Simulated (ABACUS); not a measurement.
## Geometry relaxation of KCl (part 1 of 2)

KCl (Fm-3m, 2 atoms in the cell), computed with Kohn-Sham DFT of a periodic cell, MS2, SG15 ONCV 1.2 PBE (ABACUS 3.10.1).

The structure derives from an entry of the Crystallography Open Database. The run did not end well.

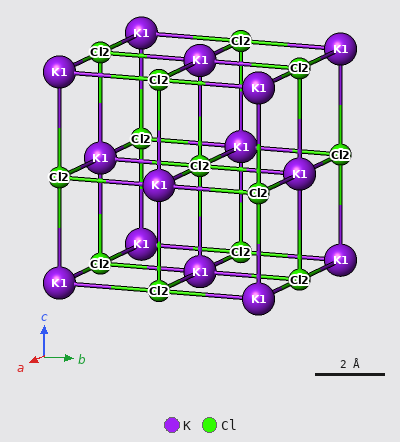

Fig. 1: The input geometry (ball-and-stick view of the cell 4 times as large as that of the calculation, set on its symmetry axes, seen slightly off an axis; atoms are numbered from 1 in the order of the input). Near neighbours in the crystal (not all of them lie inside the picture): K has 6 Cl at 3.15 Å; Cl has 6 K at 3.15 Å.

Input file:
```python
"""Relaxation by an ASE optimiser with ABACUS as a small file-based calculator."""
import re
import subprocess
import numpy as np
from ase.calculators.calculator import Calculator, all_changes
from ase.filters import FrechetCellFilter
from ase.io import read
from ase.optimize import FIRE
from ase.stress import full_3x3_to_voigt_6_stress
from ase.units import Bohr, GPa

atoms = read("POSCAR")
atoms = atoms[(-atoms.numbers).argsort(kind="stable")]  # ABACUS lists atoms element by element
pseudo = {'K': 'K_ONCV_PBE-1.2.upf', 'Cl': 'Cl_ONCV_PBE-1.2.upf'}
orbital = {}
magmoms = None
kmesh = [4, 4, 4]
params = {
    'suffix': 'KCl',
    'calculation': 'scf',
    'basis_type': 'pw',
    'pseudo_dir': './',
    'symmetry': 1,
    'dft_functional': 'MGGA_X_MS2+GGA_C_REGTPSS',
    'ecutwfc': 86,
    'pseudo_rcut': 10,
    'nspin': 1,
    'nbands': 12,
    'ks_solver': 'dav',
    'smearing_method': 'fd',
    'smearing_sigma': 0.00367493,
    'scf_thr': 1e-08,
    'scf_nmax': 100,
    'mixing_type': 'broyden',
    'mixing_beta': 0.7,
    'cal_force': 1,
    'cal_stress': 1,
    'mixing_tau': 1,
    'kpar': 4,
}


def write_input(atoms):
    symbols = atoms.get_chemical_symbols()
    elements = list(dict.fromkeys(symbols))
    lines = ["ATOMIC_SPECIES"] + [f"{e} {atoms.get_masses()[symbols.index(e)]:.4f} {pseudo[e]}" for e in elements]
    if orbital:
        lines += ["", "NUMERICAL_ORBITAL"] + [orbital[e] for e in elements]
    lines += ["", "LATTICE_CONSTANT", f"{1 / Bohr:.10f}", "", "LATTICE_VECTORS"]
    lines += [" ".join(f"{x:.10f}" for x in v) for v in atoms.cell]
    lines += ["", "ATOMIC_POSITIONS", "Direct"]
    for e in elements:
        lines += ["", e, "0.0", str(symbols.count(e))]
        for i, p in enumerate(atoms.get_scaled_positions(wrap=False)):
            if symbols[i] == e:
                mag = "" if magmoms is None else " mag " + " ".join(str(x) for x in (magmoms[i] if isinstance(magmoms[i], list) else [magmoms[i]]))
                lines.append(" ".join(f"{x:.10f}" for x in p) + " 1 1 1" + mag)
    open("STRU", "w").write("\n".join(lines) + "\n")
    open("KPT", "w").write("K_POINTS\n0\nGamma\n%d %d %d 0 0 0\n" % tuple(kmesh))
    open("INPUT", "w").write("INPUT_PARAMETERS\n" + "".join(f"{k:<20s}{v}\n" for k, v in params.items()))


class Abacus(Calculator):
    implemented_properties = ["energy", "free_energy", "forces", "stress"]

    def calculate(self, atoms=None, properties=("energy",), system_changes=all_changes):
        super().calculate(atoms, properties, system_changes)
        write_input(self.atoms)
        subprocess.run(['mpirun', '-np', '4', 'abacus'], check=True)
        log = open("OUT.KCl/running_scf.log").read()
        if "charge density convergence is achieved" not in log:
            raise RuntimeError("SCF not converged")
        rows = lambda title, n: np.array([l.split()[-3:] for l in log.split(title)[-1].split("\n")[2:2 + n]], float)
        energy = float(re.findall(r"FINAL_ETOT_IS (\S+)", log)[-1])
        stress = -rows("TOTAL-STRESS", 3) / 10 * GPa  # ABACUS prints kbar, compression positive
        self.results = dict(energy=energy, free_energy=energy, forces=rows("TOTAL-FORCE", len(self.atoms)), stress=full_3x3_to_voigt_6_stress(stress))


atoms.calc = Abacus()
opt = FIRE(FrechetCellFilter(atoms), logfile="opt.log", trajectory="relax.traj")
print("optimiser converged:", opt.run(fmax=0.01, steps=60))
```

File POSCAR:
```
KCl
1.0
    0.0000000000      3.1464700000      3.1464700000
    3.1464700000      0.0000000000      3.1464700000
    3.1464700000      3.1464700000      0.0000000000
K Cl
1 1
Direct
    0.0000000000      0.0000000000      0.0000000000
    0.5000000000      0.5000000000      0.5000000000
```

File INPUT:
```
INPUT_PARAMETERS
suffix              KCl
calculation         scf
basis_type          pw
pseudo_dir          ./
symmetry            1
dft_functional      MGGA_X_MS2+GGA_C_REGTPSS
ecutwfc             86
pseudo_rcut         10
nspin               1
nbands              12
ks_solver           dav
smearing_method     fd
smearing_sigma      0.00367493
scf_thr             1e-08
scf_nmax            100
mixing_type         broyden
mixing_beta         0.7
cal_force           1
cal_stress          1
mixing_tau          1
kpar                4
```

File STRU:
```
ATOMIC_SPECIES
K 39.0983 K_ONCV_PBE-1.2.upf
Cl 35.4500 Cl_ONCV_PBE-1.2.upf

LATTICE_CONSTANT
1.8897261258

LATTICE_VECTORS
-0.0000000000 6.6641673133 6.6641673133
6.6641673133 0.0000000000 6.6641673133
6.6641673133 6.6641673133 0.0000000000

ATOMIC_POSITIONS
Direct

K
0.0
1
0.0000000000 -0.0000000000 0.0000000000 1 1 1

Cl
0.0
1
0.5000000000 0.5000000000 0.5000000000 1 1 1
```

File KPT:
```
K_POINTS
0
Gamma
4 4 4 0 0 0
```

Hardware: 4 threads of Intel Xeon (Granite Rapids), 16 GiB of memory available, shared host.

Launched with:
```bash
OMP_NUM_THREADS=1 python run_abacus.py > log
```

The program's output:
```
ABACUS v3.10.1

               Atomic-orbital Based Ab-initio Computation at UStc

 ------------------------------------------------------------------------------------

 READING GENERAL INFORMATION
                           global_out_dir = OUT.KCl/
                           global_in_card = INPUT
                               pseudo_dir = ./
                              orbital_dir =
                                    DSIZE = 4
                                    GSIZE = 1

 READING UNITCELL INFORMATION
                                    ntype = 2
                  lattice constant (Bohr) = 1.88973
              lattice constant (Angstrom) = 1

 READING ATOM TYPE 1
                               atom label = K
                      L=0, number of zeta = 1
                      L=1, number of zeta = 1
                      L=2, number of zeta = 1
             number of atom for this type = 1

 READING ATOM TYPE 2
                               atom label = Cl
                      L=0, number of zeta = 1
                      L=1, number of zeta = 1
                      L=2, number of zeta = 1
             number of atom for this type = 1

                        TOTAL ATOM NUMBER = 2
DIRECT COORDINATES
    atom                   x                   y                   z     mag                  vx                  vy                  vz
taud_K1            0.0000000000        0.0000000000        0.0000000000  0.0000        0.0000000000        0.0000000000        0.0000000000
taud_Cl1            0.5000000000        0.5000000000        0.5000000000  0.0000        0.0000000000        0.0000000000        0.0000000000

                          Volume (Bohr^3) = 3994.52
                             Volume (A^3) = 591.926

 Lattice vectors: (Cartesian coordinate: in unit of a_0)
                   -0            +6.66417            +6.66417
             +6.66417                  +0            +6.66417
             +6.66417            +6.66417                  +0
 Reciprocal vectors: (Cartesian coordinate: in unit of 2 pi/a_0)
           -0.0750281          +0.0750281          +0.0750281
           +0.0750281          -0.0750281          +0.0750281
           +0.0750281          +0.0750281          -0.0750281
 The esolver type has been set to : ksdft_pw

                PAO radial cut off (Bohr) = 10

 Read in pseudopotential file is K_ONCV_PBE-1.2.upf
                     pseudopotential type = NC
          exchange-correlation functional = PBE
                 nonlocal core correction = 0
                        valence electrons = 9
                                     lmax = 2
                           number of zeta = 0
                     number of projectors = 6
                           L of projector = 0
                           L of projector = 0
                           L of projector = 1
                           L of projector = 1
                           L of projector = 2
                           L of projector = 2
 XC functional updated to : MGGA_X_MS2+GGA_C_REGTPSS
          exchange-correlation functional = MGGA_X_MS2+GGA_C_REGTPSS
                PAO radial cut off (Bohr) = 10

 Read in pseudopotential file is Cl_ONCV_PBE-1.2.upf
                     pseudopotential type = NC
          exchange-correlation functional = PBE
                 nonlocal core correction = 0
                        valence electrons = 7
                                     lmax = 1
                           number of zeta = 0
                     number of projectors = 4
                           L of projector = 0
                           L of projector = 0
                           L of projector = 1
                           L of projector = 1
 XC functional updated to : MGGA_X_MS2+GGA_C_REGTPSS
          exchange-correlation functional = MGGA_X_MS2+GGA_C_REGTPSS
     initial pseudo atomic orbital number = 0

 SETUP THE ELECTRONS NUMBER
             electron number of element K = 9
       total electron number of element K = 9
            electron number of element Cl = 7
      total electron number of element Cl = 7
            AUTOSET number of electrons:  = 16
                           occupied bands = 8
                                   NBANDS = 12
                                   NLOCAL = 18

%%%%%%%%%%%%%%%%%%%%%%%%%%%%%%%%%%%%%%%%%%%%%%%%%%%%%%%%%%%%%%%%%%%%%%%%%%%%%%%%%%%%%%%%%%%%%%%%%%%%%%%%%%
 Warning: the number of valence electrons in pseudopotential > 1 for K: [Ar] 4s1
 Pseudopotentials with additional electrons can yield (more) accurate outcomes, but may be less efficient.
 If you're confident that your chosen pseudopotential is appropriate, you can safely ignore this warning.
%%%%%%%%%%%%%%%%%%%%%%%%%%%%%%%%%%%%%%%%%%%%%%%%%%%%%%%%%%%%%%%%%%%%%%%%%%%%%%%%%%%%%%%%%%%%%%%%%%%%%%%%%%

 SETUP THE PLANE WAVE BASIS
 energy cutoff for charge/potential (unit:Ry) = 344
            fft grid for charge/potential = [ 108, 108, 108 ]
                        fft grid division = [ 1, 1, 1 ]
        big fft grid for charge/potential = [ 108, 108, 108 ]
                                     nbxx = 1259712
                                     nrxx = 1259712

 SETUP PLANE WAVES FOR CHARGE/POTENTIAL
                    number of plane waves = 430135
                         number of sticks = 7519

 PARALLEL PW FOR CHARGE/POTENTIAL
     PROC   COLUMNS(POT)             PW
        1           7519         430135
 --------------- sum -------------------
        1           7519         430135
                            number of |g| = 1846
                                  max |g| = 31.0958
                                  min |g| = 0

----------- Double Check Mixing Parameters Begin ------------
mixing_type: broyden
mixing_beta: 0.7
mixing_gg0: 1
mixing_gg0_min: 0.1
mixing_ndim: 8
----------- Double Check Mixing Parameters End ------------

 LATTICE VECTORS: (CARTESIAN COORDINATE: IN UNIT OF A0)
                   -0            +6.66417            +6.66417
             +6.66417                  +0            +6.66417
             +6.66417            +6.66417                  +0
                       right hand lattice = 1
                                   NORM_A = 9.42456
                                   NORM_B = 9.42456
                                   NORM_C = 9.42456
                           ALPHA (DEGREE) = 60
                           BETA  (DEGREE) = 60
                           GAMMA (DEGREE) = 60

 The lattice vectors have been changed (STRU_SIMPLE.cif)

(for optimal symmetric configuration:)
                             BRAVAIS TYPE = 3
                     BRAVAIS LATTICE NAME = 03. Cubic F (face-centered)
                                    ibrav = 3
                                    IBRAV = 3
                                  BRAVAIS = FACE CENTERED CUBIC
                       LATTICE CONSTANT A = 13.3283
Original cell was already a primitive cell.
                        ROTATION MATRICES = 48
              PURE POINT GROUP OPERATIONS = 48
                   SPACE GROUP OPERATIONS = 48
                              POINT GROUP = O_h
               POINT GROUP IN SPACE GROUP = O_h

 SETUP K-POINTS
                                    nspin = 1
                   Input type of k points = Monkhorst-Pack(Gamma)
                                   nkstot = 64
                       right hand lattice = 1
(for reciprocal lattice: )
                             BRAVAIS TYPE = 2
                     BRAVAIS LATTICE NAME = 02. Cubic I (body-centered)
                                    ibrav = 2
                       right hand lattice = 1
(for k-lattice: )
                             BRAVAIS TYPE = 2
                     BRAVAIS LATTICE NAME = 02. Cubic I (body-centered)
                                    ibrav = 2
                       right hand lattice = 1
                        ROTATION MATRICES = 48
                               nkstot_ibz = 8
K-POINTS REDUCTION ACCORDING TO SYMMETRY
     IBZ    DIRECT_X    DIRECT_Y    DIRECT_Z  WEIGHT  ibz2bz
       1  0.00000000  0.00000000  0.00000000  0.0156       0
       2  0.25000000  0.25000000  0.25000000  0.1250       1
       3  0.50000000  0.50000000  0.50000000  0.0625       2
       4  0.25000000  0.25000000  0.00000000  0.0938       5
       5  0.50000000  0.50000000  0.25000000  0.3750       6
       6  0.50000000  0.25000000  0.25000000  0.1875       7
       7  0.50000000  0.50000000  0.00000000  0.0469      10
       8  0.50000000  0.25000000 -0.25000000  0.0938      27

                               nkstot now = 8
[... K-POINTS DIRECT COORDINATES: 8 rows ...]

           k-point number in this process = 2
       minimum distributed K point number = 2
[... stars of the k points ...]

[... K-POINTS CARTESIAN COORDINATES: 2 rows ...]

[... K-POINTS DIRECT COORDINATES: 2 rows ...]

 SETUP PLANE WAVES FOR WAVE FUNCTIONS
     energy cutoff for wavefunc (unit:Ry) = 86
              fft grid for wave functions = [ 108, 108, 108 ]
                    number of plane waves = 55657
                         number of sticks = 1921

 PARALLEL PW FOR WAVE FUNCTIONS
     PROC   COLUMNS(POT)             PW
        1           1921          55657
 --------------- sum -------------------
        1           1921          55657

 SETUP NONLOCAL PSEUDOPOTENTIALS IN PLANE WAVE BASIS
 K non-local projectors:
 projector 1 L=0
 projector 2 L=0
 projector 3 L=1
 projector 4 L=1
 projector 5 L=2
 projector 6 L=2
 Cl non-local projectors:
 projector 1 L=0
 projector 2 L=0
 projector 3 L=1
 projector 4 L=1
      TOTAL NUMBER OF NONLOCAL PROJECTORS = 26

 Init Non-Local PseudoPotential table :
 Init Non-Local-Pseudopotential done.
```

Hardware: the ABACUS run behind this (2 atoms in its input, 2 SCF iterations) was stopped at its time limit on 4 MPI ranks of Intel Xeon 6975P-C (Granite Rapids).
